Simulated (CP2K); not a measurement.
# MgI₂: 6 runs along one coordinate

System: MgI₂ (P-3m1, 3 atoms in the cell).
Method: Kohn-Sham DFT of a periodic cell, PBE, GTH-PBE with UZH-TZVP basis, no spin polarisation (CP2K 2026.2).

The 6 runs differ only in the geometry, by an even scaling of the cell at fixed fractional positions. The structure derives from an entry of the Crystallography Open Database.

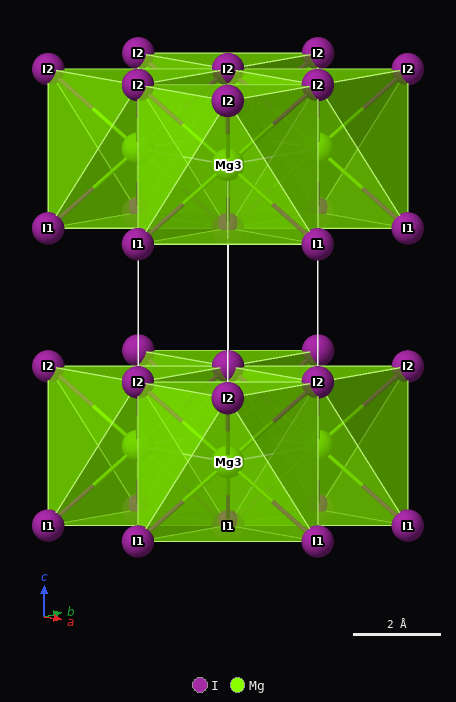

Figure 1. The structure of run 4 (polyhedral view of the cell of the calculation, seen at an oblique angle; polyhedra are completed across the faces of the cell; atoms are numbered from 1 in the order of the input).

### Input of run 4
```
&GLOBAL
  PROJECT mgi2_eos
  RUN_TYPE ENERGY_FORCE
  PRINT_LEVEL LOW
&END GLOBAL
&FORCE_EVAL
  METHOD QS
  STRESS_TENSOR ANALYTICAL
  &DFT
    BASIS_SET_FILE_NAME BASIS_MOLOPT_UZH
    POTENTIAL_FILE_NAME POTENTIAL_UZH
    WFN_RESTART_FILE_NAME previous-RESTART.kp
    &MGRID
      CUTOFF 1400
      REL_CUTOFF 60
      NGRIDS 5
    &END MGRID
    &QS
      METHOD GPW
      EPS_DEFAULT 1.0E-10
    &END QS
    &KPOINTS
      SCHEME MONKHORST-PACK 8 8 4
      GAMMA_CENTERED T
      SYMMETRY T
      SYMMETRY_BACKEND SPGLIB
    &END KPOINTS
    &SCF
      SCF_GUESS RESTART
      EPS_SCF 1.0E-6
      MAX_SCF 100
      ADDED_MOS 12
      CHOLESKY OFF
      EPS_EIGVAL 1.0E-7
      &DIAGONALIZATION ON
        ALGORITHM STANDARD
      &END DIAGONALIZATION
      &MIXING ON
        METHOD BROYDEN_MIXING
        ALPHA 0.4
        BETA 1.5
        NBUFFER 8
      &END MIXING
      &SMEAR ON
        METHOD FERMI_DIRAC
        ELECTRONIC_TEMPERATURE 580.23
      &END SMEAR
    &END SCF
    &XC
      &XC_FUNCTIONAL PBE
      &END XC_FUNCTIONAL
    &END XC
    &PRINT
      &KPOINTS ON
      &END KPOINTS
      &MULLIKEN ON
      &END MULLIKEN
      &MO ON
        ENERGIES T
        OCCUPATION_NUMBERS T
        &EACH
          QS_SCF 0
        &END EACH
        ADD_LAST NUMERIC
      &END MO
    &END PRINT
  &END DFT
  &SUBSYS
    &CELL
      ABC 4.1674180176 4.1674180176 6.9255642418
      ALPHA_BETA_GAMMA 90.0000000000 90.0000000000 120.0000000002
      PERIODIC XYZ
    &END CELL
    &COORD
      I   2.0837090090 1.2030299570 5.1941731814
      I   -0.0000000002 2.4060599144 1.7313910605
      Mg  0.0000000000 0.0000000000 0.0000000000
    &END COORD
    &KIND I
      BASIS_SET TZVP-MOLOPT-PBE-GTH-q7
      POTENTIAL GTH-PBE-q7
    &END KIND
    &KIND Mg
      BASIS_SET TZVP-MOLOPT-PBE-GTH-q10
      POTENTIAL GTH-PBE-q10
    &END KIND
    &PRINT
      &ATOMIC_COORDINATES ON
      &END ATOMIC_COORDINATES
      &CELL ON
      &END CELL
    &END PRINT
  &END SUBSYS
  &PRINT
    &FORCES ON
    &END FORCES
    &STRESS_TENSOR ON
    &END STRESS_TENSOR
  &END PRINT
&END FORCE_EVAL
```

Command:
```bash
OMP_NUM_THREADS=1 cp2k.psmp -i mgi2_eos.inp -o mgi2_eos.out
```

Lattice vectors (Å) and fractional positions of run 4:
```
   4.167418    0.000000    0.000000
  -2.083709    3.609090    0.000000
   0.000000    0.000000    6.925564
I   0.666667  0.333333  0.750000
I   0.333333  0.666667  0.250000
Mg  0.000000  0.000000  0.000000
```

Run 5 has the same physical settings and fractional positions; its lattice vectors (Å) are:
```
   4.194480    0.000000    0.000000
  -2.097240    3.632526    0.000000
   0.000000    0.000000    6.970537
```

### Results, with one run withheld

| run | volume per atom (Å³) | free energy per atom, from the lowest run given (meV) | pressure (GPa) | gap on the mesh (eV) |
| --- | --- | --- | --- | --- |
| 1 | 31.998 | 38.25 | 3.75 | 3.58 |
| 2 | 32.679 | 24.20 | 2.88 | 3.55 |
| 3 | 33.360 | 13.66 | 2.10 | 3.52 |
| 4 | 34.722 | 1.71 | 0.76 | 3.46 |
| 5 | 35.402 | ? | ? | ? |
| 6 | 36.083 | 0.00 | −0.32 | 3.35 |

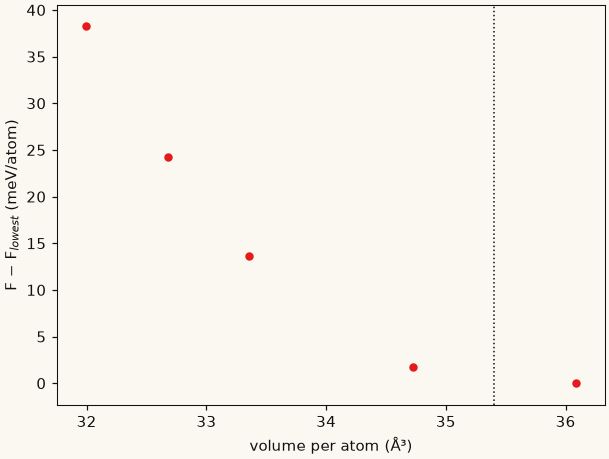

Figure 2. Free energy per atom of the runs given; the dotted line marks run 5.

Fit the runs given and predict run 5.

A cubic polynomial in V^(−2/3) (the Birch–Murnaghan form), fitted to the 5 runs given, misses them by under 0.01 meV per atom. With x = V^(−2/3) − 0.09582 Å⁻², it reads F = 9.4391 + 5671.1 x + 8.208e+05 x² + 1.9742e+06 x³ (meV per atom). At run 5 it gives −0.29 meV per atom, and the run itself gives −0.30. The slope of the fit gives a pressure −dF/dV of 0.19 GPa there, and the run prints 0.19 GPa. The fit has its minimum at 35.649 Å³ per atom, where V d²F/dV² gives 27.2 GPa. Cell shape and fractional positions are held, so this is the stiffness under even scaling; the relaxed bulk modulus wasn't computed and can be far lower in a crystal of layers, chains or molecules like this one. The gap on the mesh goes, without turning, from 3.58 eV in run 1 to 3.35 eV in run 6; run 5 has 3.42 eV. These are gaps of this functional on this mesh, which can miss the band edges; they aren't the measured gap.

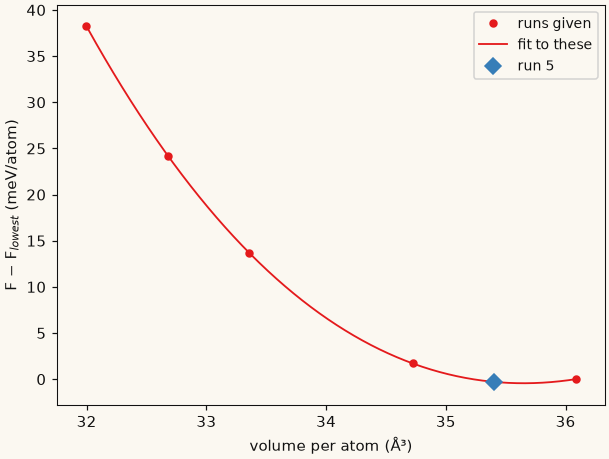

Figure 3. The fit and the withheld run.

### Some lines of the output (run 5)
```
[...]
 MO| Band gap:            0.174831 a.u.          4.757387 eV
 MO| Band gap:            0.177317 a.u.          4.825030 eV
 MO| Band gap:            0.178470 a.u.          4.856410 eV
 MO| Band gap:            0.162579 a.u.          4.423998 eV
 MO| Band gap:            0.166140 a.u.          4.520890 eV
 MO| Band gap:            0.155769 a.u.          4.238697 eV
 MO| Band gap:            0.161027 a.u.          4.381764 eV
 MO| Band gap:            0.156940 a.u.          4.270550 eV
 MO| Band gap:            0.154285 a.u.          4.198305 eV
 MO| Band gap:            0.144794 a.u.          3.940040 eV
 MO| Band gap:            0.152703 a.u.          4.155272 eV
 MO| Band gap:            0.174843 a.u.          4.757721 eV
 MO| Band gap:            0.171799 a.u.          4.674900 eV
 MO| Band gap:            0.161842 a.u.          4.403949 eV
```

Timing: 6 timed runs behind this (PBE single point; inputs of 3 atoms) needed 39 to 41 s of wall time each (median 40 s), on one thread of Arm Neoverse N1. The hosts were shared with other jobs.
